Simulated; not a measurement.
## Geometry relaxation, with input and output: SnSe₂ (part 1 of 2)

System: SnSe₂ (P-3m1, 3 atoms in the cell).
Method: DFT PBEsol, scalar-relativistic, plane waves, PAW, no spin polarisation.

The structure derives from an entry of the Crystallography Open Database. Figures and captions count atoms from 1; the log counts them from 0 in places.

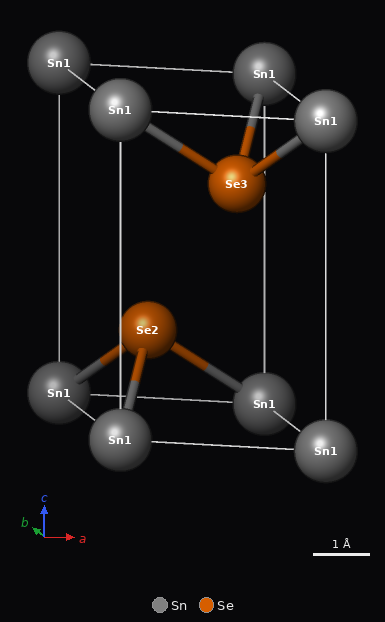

Figure 1. The starting structure (ball-and-stick view of the cell of the calculation, seen slightly off an axis; atoms are numbered from 1 in the order of the input).

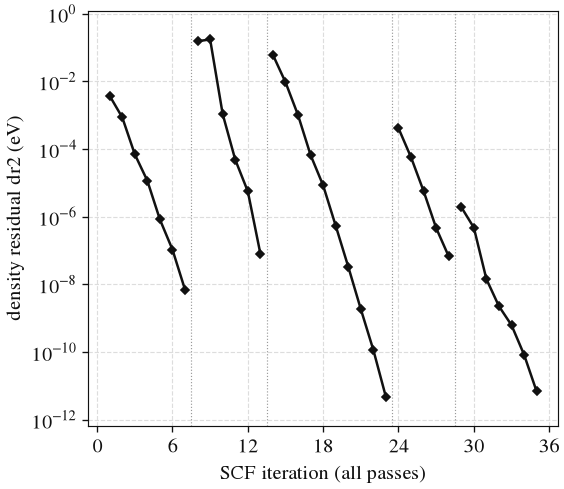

Figure 2. Convergence of the self-consistent field: density residual dr2 against the SCF iteration. The dotted lines part the SCF passes of the relaxation: geometry steps, rejected trials and re-solves on a re-selected basis. The 5 passes take 5 to 10 iterations each, 35 in all.

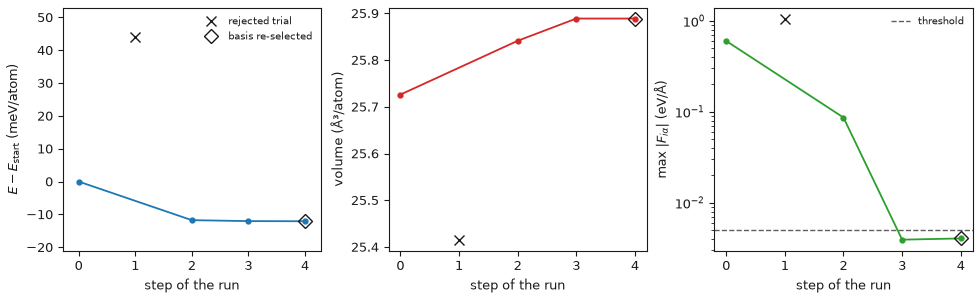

Figure 3. Progress of the relaxation, step by step (the first geometry is step 0 here and step 1 in the log).

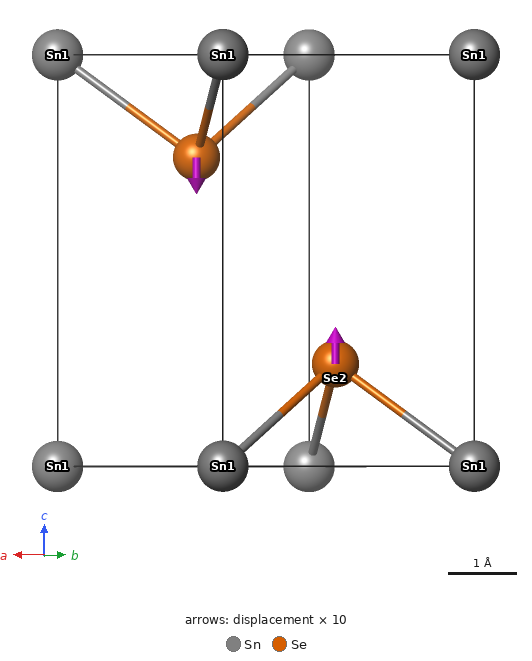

Figure 4. The starting structure with the displacements (without the part carried along by the change of the cell) as pink arrows, magnified 10 times (ball-and-stick view of the cell of the calculation, seen at an oblique angle). After 3 geometry steps the energy has fallen by 12.0 meV per atom. Largest force component: 0.6 eV/Å at the start, 0.0041 eV/Å at the end. Pressure: 2.50 GPa at the start and −0.03 GPa at the end. The line search rejected the trial step at point 1 (counted from 0) and went back. The largest moves relative to the cell, 0.056 Å, are those of Se2 and Se3. Sn stays in place. The volume changes by +0.6 %, with a = b 3.811 → 3.819 Å (+0.2 %), c 6.136 → 6.149 Å (+0.2 %). Among the contacts that change: Sn1–Se2 2.679 → 2.716 Å. The space group stays P-3m1 (No. 164). A last SCF at the same geometry on a re-selected plane-wave basis shifts the energy by next to nothing (0.0 meV per atom). (Atoms are counted from 1 in the order of the input.)

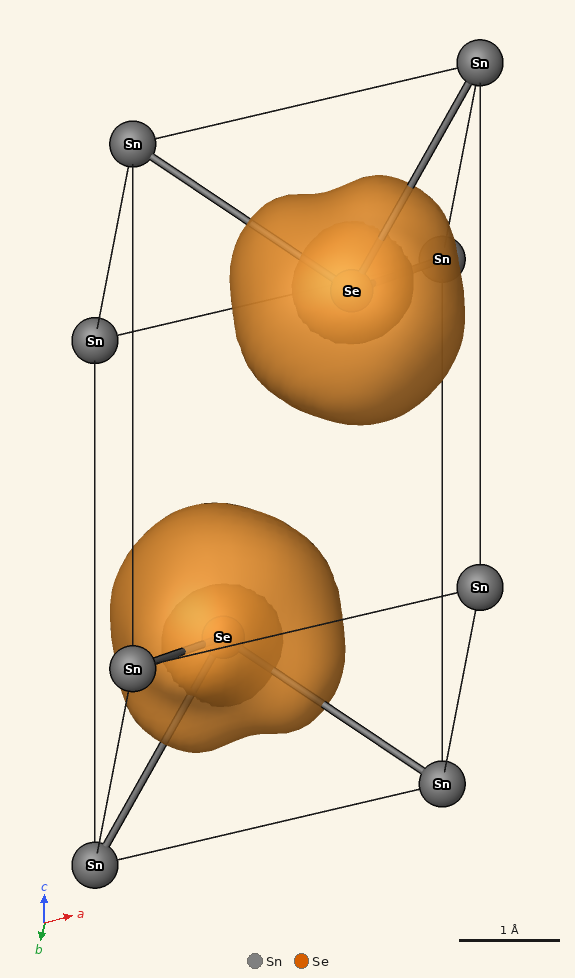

Figure 5. Isosurface of the ELF at 0.7 (orange), seen at an oblique angle. Core shells and regions of very low density are left out. Sticks mark near contacts. The outline is the cell set on symmetry axes. Profiles from the grid: Sn–Se (2.72 Å): the ELF is about 0.60 at the midpoint. The fields are those of the smooth PAW valence density.

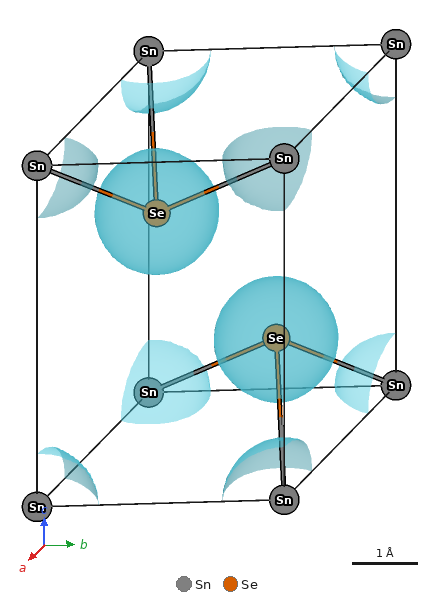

Figure 6. Isosurface of the valence charge density (pseudo) at 0.6 e/Å³ (cyan), seen at an oblique angle. Sticks mark near contacts. The outline is the cell set on symmetry axes. At this value the density breaks into separate islands; it holds about 75 % of the electrons treated as valence (semicore included). It is pinched off along the Sn–Se (2.72 Å) contacts. On the grid the lowest density along these lines, outside the cores, is 0.38 e/Å³ (Sn–Se, 2.72 Å).

The input that produced these results follows, with the program's output.

**Input file**
```yaml
crystal:
  lattice:
    - [3.811, 0.0, 0.0]
    - [-1.9055, 3.3004228138, 0.0]
    - [0.0, 0.0, 6.136]
  atoms:
    - { symbol: Sn, position: [0.0, 0.0, 0.0] }
    - { symbol: Se, position: [0.3333333333, 0.6666666667, 0.249] }
    - { symbol: Se, position: [0.6666666667, 0.3333333333, 0.751] }
basis:
  ecutwfc: 420
kpoints:
  mp_grid: { grid: [12, 12, 6] }
hamiltonian:
  xc: pbesol
scf:
  occupations: { method: gaussian, width: 0.02 }
output:
  forces: true
  stress: true
  eigenvalues: true
  write_density: true
  write_potential: true
  elf: true
  volumetric_format: npy
relax:
  adjacent_minimum: "off"
  f_tol: 0.005
  max_steps: 80
  cell: { stress_tol: 0.05 }
```

Launch command:
```bash
dft run input.yaml --threads 1 --pin off --max-ram 4096MiB --backend cpu --events-out ev --progress --plain --runs-dir out
```

**Output**
```
Engine: dft, aarch64-unknown-linux-gnu
Pseudopotentials: kind: paw
Pseudopotential: Sn, paw, valence charge 14, recommended cutoff 420 eV (normal), Sn.paw
Pseudopotential: Se, paw, valence charge 16, recommended cutoff 420 eV (normal), Se.paw
Functional definition: PBEsol
  exchange = pbesol_x
  correlation = pbesol_c
Crystal: 3 atoms, lattice volume = 77.178 Å³
Basis set: ecut = 420 eV, 1485 PW (Γ), exchange–correlation on 54×54×90 points (8 copies of the dense FFT grid, shifted against one another)
Bands: 28, of which v1, the nominal top of the filled ones, is band 23 counted from 1 (22 counted from 0)
Symmetry: 12 space group operations
Space group: P-3m1 (ITA 164), of the structure as read, at distance tolerance 4.3e-5 Å
k-points: 100 of 864
Non-local potential: Sn, projectors of the file, l = 0: 2, l = 1: 2, l = 2: 2, l = 3: 2
Non-local potential: Se, projectors of the file, l = 0: 2, l = 1: 2, l = 2: 3, l = 3: 1
PAW form: soft (Blöchl's): semilocal exchange-correlation on the pseudo side does not see the compensation charge
PAW frozen core: Sn, regenerated for the run's functional, and the local potential with it (the file was generated under x = pbe(κ = 0.804, μ = 0.2195149727645171), c = pbe(β = 0.06672455060314922))
PAW frozen core: Se, regenerated for the run's functional, and the local potential with it (the file was generated under x = pbe(κ = 0.804, μ = 0.2195149727645171), c = pbe(β = 0.06672455060314922))
PAW one-centre angular grid: Sn, 590 points (default); XC on 64 Gauss nodes
PAW one-centre angular grid: Se, 590 points (default); XC on 64 Gauss nodes
Initial density: superposition of atomic densities (neutral atoms: chi_scale 0, normalization atom), corrected by the library's trained network
Initial wavefunctions: pseudopotential atomic-orbital guess
Functional: x = pbesol(κ = 0.804, μ = 0.12345679012345678), c = pbesol(β = 0.046)
SCF iter   1: F=—  HF=-16799.187789 eV  |F-HF|=—  |Δ(HF+E_count)|=         —  Δρ=2.27e-3  dr2=3.75e-3  ethr=1.77e-3  ⟨swp⟩=6.8  Hψ=12619  notcnv=0
preconditioner: auto → Resta (q_TF=auto, 2.503 Å⁻¹)  ε∞=2.8  [insulator: Δε(μ)=0.646 eV  Ē_g=16.134 eV  σ=0.020 eV  W_gap=1.00  n_scr=22 (ndim 8)  ℏωp=21.6 eV  f_vac=0.080  D(μ)=0.00/eV (n_scr^D=0)  ε∞_Penn≈2.8]
SCF iter   2: F=—  HF=-16799.184740 eV  |F-HF|=—  |Δ(HF+E_count)|=   3.05e-3  Δρ=1.12e-3  dr2=8.67e-4  ethr=8.15e-6  ⟨swp⟩=3.0  Hψ=6293  notcnv=0  defer=100
SCF iter   3: F=—  HF=-16799.184700 eV  |F-HF|=—  |Δ(HF+E_count)|=   4.02e-5  Δρ=3.32e-4  dr2=7.03e-5  ethr=1.88e-6  ⟨swp⟩=2.0  Hψ=4400  notcnv=0  defer=100
SCF iter   4: F=—  HF=-16799.184718 eV  |F-HF|=—  |Δ(HF+E_count)|=   1.77e-5  Δρ=1.19e-4  dr2=1.16e-5  ethr=1.53e-7  ⟨swp⟩=2.0  Hψ=3990  notcnv=0  defer=100
SCF iter   5: F=—  HF=-16799.184726 eV  |F-HF|=—  |Δ(HF+E_count)|=   8.20e-6  Δρ=2.53e-5  dr2=8.30e-7  ethr=2.53e-8  ⟨swp⟩=2.0  Hψ=3337  notcnv=0  defer=100
SCF iter   6: F=—  HF=-16799.184727 eV  |F-HF|=—  |Δ(HF+E_count)|=   6.44e-7  Δρ=9.89e-6  dr2=1.07e-7  ethr=1.80e-9  ⟨swp⟩=2.0  Hψ=3493  notcnv=0  defer=100
SCF iter   7: F=-16799.184727 eV  HF=-16799.184727 eV  |F-HF|=1.56e-8  |Δ(HF+E_count)|=   1.86e-7  Δρ=2.59e-6  dr2=6.99e-9  ethr=2.17e-10  ⟨swp⟩=12.8  Hψ=18542  notcnv=0
SCF 1 converged in 7 iterations: F = -16799.184727 eV  dr2 = 6.99e-9
  greatest PAW one-centre occupation: 1.000 electrons in one spin orbital (limit 2), on the Se atom at site 2 (counted from 0), in its partial waves of l = 2
relax step   1: F+E_penalty+E_count = -16799.18472672 eV  Δ(F+E_penalty+E_count) = +0.000e0 eV  max|allowed force component| = 6.026e-1 eV/Å  Δτ_max = 0.0000 Å  P = +2.502 GPa  Ω = 77.178 Å³  (7 SCF iters, dr2 threshold 1.00e-7 eV, accepted)
Crystal: 3 atoms, lattice volume = 76.247 Å³
Basis set: ecut = 420 eV, 1509 PW (Γ), exchange–correlation on 54×54×90 points (8 copies of the dense FFT grid, shifted against one another)
Initial density: handed on by an earlier stage of this run
Initial wavefunctions: those handed on with the density
iter 1 solved again at ethr=3.32e-4 eV; its pass at ethr=3.10e-3 eV (dr2=1.53e-1 eV) is discarded
SCF iter   1: F=—  HF=-16799.100267 eV  |F-HF|=—  |Δ(HF+E_count)|=         —  Δρ=1.22e-2  dr2=1.54e-1  ethr=3.32e-4  ⟨swp⟩=1.1  Hψ=15497  notcnv=0
preconditioner: auto → LDOS  [metal: Δε(μ)=0.002 eV  Ē_g=15.741 eV  σ=0.020 eV  W_gap=0.05  n_scr=22 (ndim 8)  ℏωp=21.7 eV  f_vac=0.025  D(μ)=1.70/eV (n_scr^D=8)  β→1.0]
SCF iter   2: F=—  HF=-16799.095656 eV  |F-HF|=—  |Δ(HF+E_count)|=   4.61e-3  Δρ=8.78e-3  dr2=1.74e-1  ethr=3.32e-4  ⟨swp⟩=3.0  Hψ=6103  notcnv=0
SCF iter   3: F=—  HF=-16799.052588 eV  |F-HF|=—  |Δ(HF+E_count)|=   4.31e-2  Δρ=9.87e-4  dr2=1.08e-3  ethr=3.32e-4  ⟨swp⟩=3.0  Hψ=4516  notcnv=0  defer=61
SCF iter   4: F=—  HF=-16799.052641 eV  |F-HF|=—  |Δ(HF+E_count)|=   5.27e-5  Δρ=2.68e-4  dr2=4.86e-5  ethr=2.35e-6  ⟨swp⟩=2.9  Hψ=5592  notcnv=0  defer=77
SCF iter   5: F=—  HF=-16799.052653 eV  |F-HF|=—  |Δ(HF+E_count)|=   1.19e-5  Δρ=7.88e-5  dr2=5.63e-6  ethr=1.06e-7  ⟨swp⟩=2.0  Hψ=4026  notcnv=0  defer=77
SCF iter   6: F=-16799.052651 eV  HF=-16799.052651 eV  |F-HF|=7.32e-8  |Δ(HF+E_count)|=   1.67e-6  Δρ=1.37e-5  dr2=8.14e-8  ethr=6.52e-10  ⟨swp⟩=11.1  Hψ=21364  notcnv=0
SCF 2 converged in 6 iterations: F = -16799.052651 eV  dr2 = 8.14e-8
relax step   2: F+E_penalty+E_count = -16799.05265106 eV  Δ(F+E_penalty+E_count) = +1.321e-1 eV  max|allowed force component| = 1.063e0 eV/Å  Δτ_max = 0.1933 Å  P = -2.928 GPa  Ω = 76.247 Å³  energy of the carried Pulay correction = +2.413e-4 eV  (6 SCF iters, dr2 threshold 3.00e-7 eV, rejected (line search))
Crystal: 3 atoms, lattice volume = 77.524 Å³
iter 1 solved again at ethr=1.33e-4 eV; its pass at ethr=3.10e-3 eV (dr2=6.13e-2 eV) is discarded
```

Time and hardware: a run of the PBEsol cell relaxation behind this (3 atoms in its input) took 72 s of wall time on one thread of Arm Neoverse V1, with a peak memory of 0.47 GiB. The host was shared, and the program was a development build.
